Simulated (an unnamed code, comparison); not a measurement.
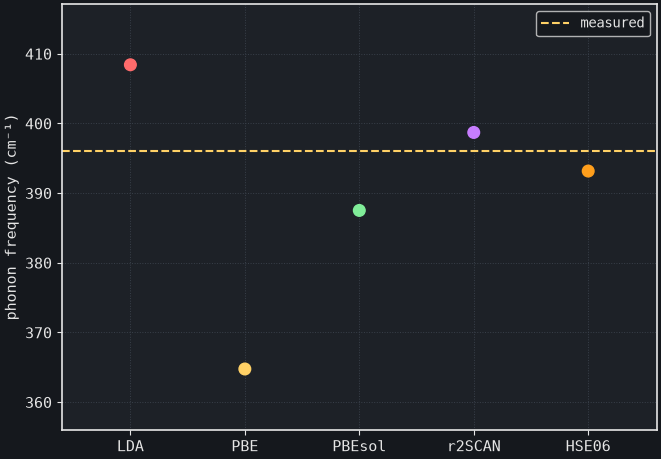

Caption: Phonon frequency (T1u no.1) by several levels of theory beside the measured value for MgO (rocksalt), space group Fm-3m (No. 225).

The measurement: infrared spectroscopic ellipsometry, two-Lorentz fit; (001)-oriented single crystal.

Settings: LDA: 420 eV, k mesh 10×10×10, own relaxed cell; PBE: 420 eV, k mesh 10×10×10, own relaxed cell; PBEsol: 420 eV, k mesh 10×10×10, own relaxed cell; r2SCAN: 500 eV, k mesh 10×10×10, own relaxed cell; HSE06: 420 eV, k mesh 6×6×6, own relaxed cell.

Where a cell is printed it is the start; the values come from the cell relaxed at the level named.

The measured value is 396 cm⁻¹. About equally near: r2SCAN; HSE06. From nearest to farthest: r2SCAN 398.7 (+0.7 %); HSE06 393.2 (−0.7 %); PBEsol 387.5 (−2.1 %); LDA 408.4 (+3.1 %); PBE 364.8 (−7.9 %) (values in cm⁻¹). The measurement lies within the span of the levels: LDA, with its smaller cell, is too stiff and PBE too soft.

Method: density functional and related methods for the ideal system with static nuclei, beside a published experiment (unnamed code).

```tsv
setting	value
measurement temperature	300 K
```

Cell as given: a = 2.982 Å, b = 2.982 Å, c = 2.982 Å, α = 60.00°, β = 60.00°, γ = 60.00°; 2 atoms.

Caveats: about the measurement: Oscillator parameter from a two-Lorentz fit (form taken from literature) to the authors' single-crystal ellipsometry data; about the measurement and the calculation: same zone-centre transverse mode of bulk rocksalt MgO, fitted oscillator at 300 K against static-lattice harmonic value; runs made as convergence tests (coarser mesh, lower cutoff, thinner slab) are left out here.

Notes kept with the whole set of runs made for this paper; some concern runs or levels that aren't shown here:
- Warning in the output of PBE, coarse k mesh gamma on 4×4×4: WARN: field response: ε∞ stands inside a basis, on 4×4×4 points; the force constants stand on the 4×4×4 k-mesh, whose period is 11.57 times the interband length at k = (0.0000, 0.0000, 0.0000), direct gap 4.451 eV, under 14: take them and everything formed from them as unconverged, and compare with a denser kpoints.mp_grid
- The PBE, cutoff lowered to 240 eV run 'relax cell and atoms' ended as not converged.
- The levels marked 'coarse k mesh' or 'cutoff lowered' are unconverged on purpose, to show what the saving costs.
- The runs used are flagged as follows: reference bands not vouched for (HSE06 gamma on 6×6×6); the k mesh is coarse for the response to a field (PBE, coarse k mesh gamma on 4×4×4).
- A check of the database entry that serves as start cell says: about 0.1 % long. It is no reference to that extent; relaxed levels don't depend on it.
- Finished on this crystal but giving none of the quantities compared: G0W0 on PBE, dielectric-dependent PBE0, LC-wPBE, r2SCANh, Hartree-Fock.

Cost: 13 of the runs behind this (unnamed code) needed 0.94 s to 2.7 min of wall time each (median 5 s), on 1 to 4 threads of various Arm Neoverse and Intel Xeon processors (where recorded). Among them: LDA cell relaxation (2 atoms), 1.3 s on one thread; PBEsol cell relaxation (2 atoms), 2.9 s on one thread; r2SCAN cell relaxation (2 atoms), 5 s on one thread; PBE+D3(BJ) cell relaxation (2 atoms), 6 s on one thread; r2SCAN phonon run, 39 s on one thread; PBEsol phonon run, 2.7 min on one thread. Launch command of the longest: `dft run input.yaml --threads 1 --pin off --max-ram 2560MiB --backend cpu --events-out ev --progress --plain --runs-dir out`. The times give a sense of scale, and aren't a controlled comparison. Some hosts were shared, and the unnamed code was a development build.
